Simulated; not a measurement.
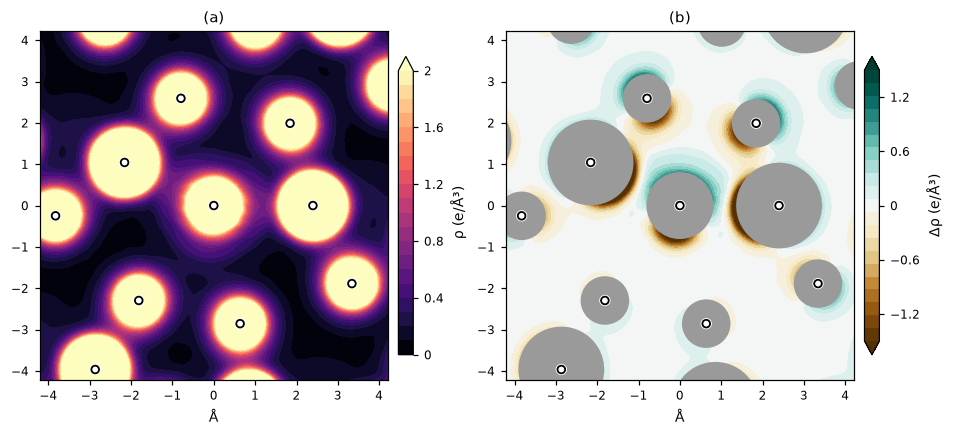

A point defect in HfO2, in a 48-site supercell (relaxed): (a) valence pseudo-density and (b) its difference from the perfect crystal, on a plane through the defect site (centre) and two of its neighbours; periodic copies of the defect may show near the edges. Circles mark nuclei; grey discs cover the cores in (b).

Host space group P2_12_12; k mesh 2×2×2, Gaussian smearing of 0.05 eV; spin-polarised. The host cell comes from a database of computed structures, not from a measurement. Periodic copies of the defect are only 8.7 Å apart, so its states may overlap. The defect started at one place with small seeded moments; other sites and spin states weren't tried.

Theory: DFT PBE, scalar-relativistic, plane waves, PAW.

Which defect is it: an oxygen vacancy, Se on an oxygen site or interstitial Li?

Answer. Se on an oxygen site: the site holds an atom whose density differs from that of its host twins. Counted by group, the number of valence electrons is unchanged (the map also holds any semicore shells that the PAW files keep).

Run times: 2.3 min (neutral defect) and 11 s (perfect supercell), on 4 threads of Intel(R) Xeon(R) 6975P-C (Granite Rapids), on a shared host.
